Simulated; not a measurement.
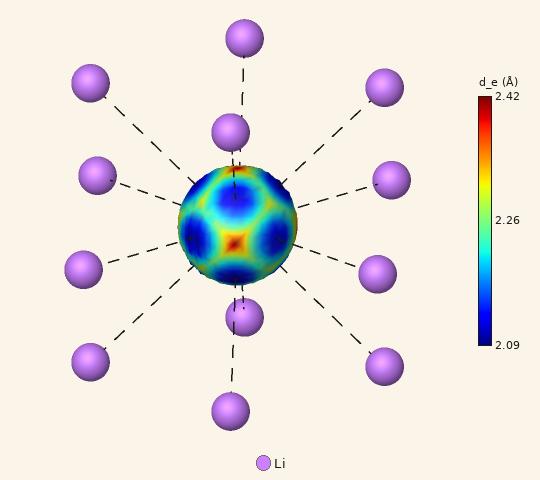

Hirshfeld surface computed for one Li atom in Li (Fm-3m, No. 225), coloured by d_e. Dashed lines lead to the closest neighbours outside.

The surface is where the fragment's share of the procrystal density (the sum of the densities of spherically averaged neutral Hartree-Fock atoms) equals one half. d_i and d_e are the distances from the surface to the nearest nucleus inside and outside.

The cell is taken from a calculation's input that goes back to an entry of the Crystallography Open Database (an earlier step may have relaxed or displaced it).

```
CELL_PARAMETERS angstrom
4.17697 0.00000 0.00000
0.00000 4.17697 0.00000
0.00000 0.00000 4.17697
ATOMIC_POSITIONS crystal
Li 0.00000 0.00000 0.00000
Li 0.00000 0.50000 0.50000
Li 0.50000 0.00000 0.50000
Li 0.50000 0.50000 0.00000
```

Question: What is the shortest distance from the fragment to an atom outside it?

Answer: Li–Li, 2.95 Å.

Question: How is the surface shared among contacts (nearest atom inside ··· nearest atom outside)?

Answer: Li···Li 100 %. The surface faces 12 neighbours with more than 2 % of its area each: 12 Li.

Question: Give the size and shape of the surface.

Answer: It encloses about 2.5 Å³, has an area of about 9 Å² and a globularity of 0.98 (1 for a sphere).

Run time: the PBE+D3(BJ) single point behind this (4 atoms in its input) took 1.8 s on one thread of Arm Neoverse V2, with a peak memory of 0.35 GiB. Launch command: `dft run input.yaml --threads 1 --pin off --max-ram 2560MiB --backend cpu --events-out ev --progress --plain --runs-dir out`. The host was shared with other jobs. The program was a development build.
